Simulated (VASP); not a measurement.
CaH2O2, space group P-3m1 (No. 164), a = 3.556 Å, b = 3.556 Å, c = 4.737 Å, α = 90.00°, β = 90.00°, γ = 120.00°

```csv
site,Wyckoff,x,y,z
Ca,1a,0.0000,0.0000,0.0000
O,2d,0.6667,0.3333,0.2421
H,2d,0.6667,0.3333,0.4529
```

Origin: the geometry relaxed with VASP Kohn-Sham DFT of a periodic cell, PBEsol, VASP PAW PBE potentials, soft (VASP 6.6.1).

### Describe the coordination of Ca.

CaO6: a clearly distorted octahedron (coordination number 6, S = 1.12; next best trigonal prism, S = 16.7). Bonds: 6 × Ca–O 2.35 Å. The next neighbour, not counted, lies at 2.97 Å.

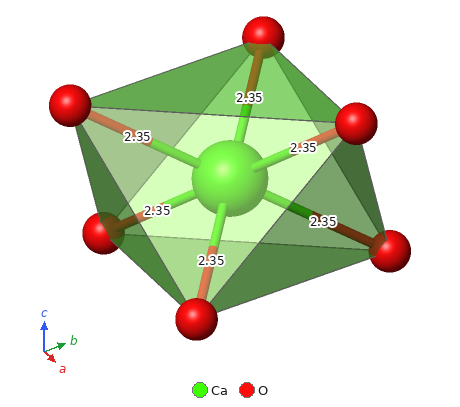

The polyhedron about Ca. Shape measures S are computed against regular polyhedra or, for capped shapes, the nearer of the equal-edge and equal-bond forms.

The PBEsol cell relaxation behind this (5 atoms in its input) took 6.6 min (wall time) on one MPI rank of Intel Xeon 6975P-C (Granite Rapids). The host was shared with other jobs, which can slow a run.
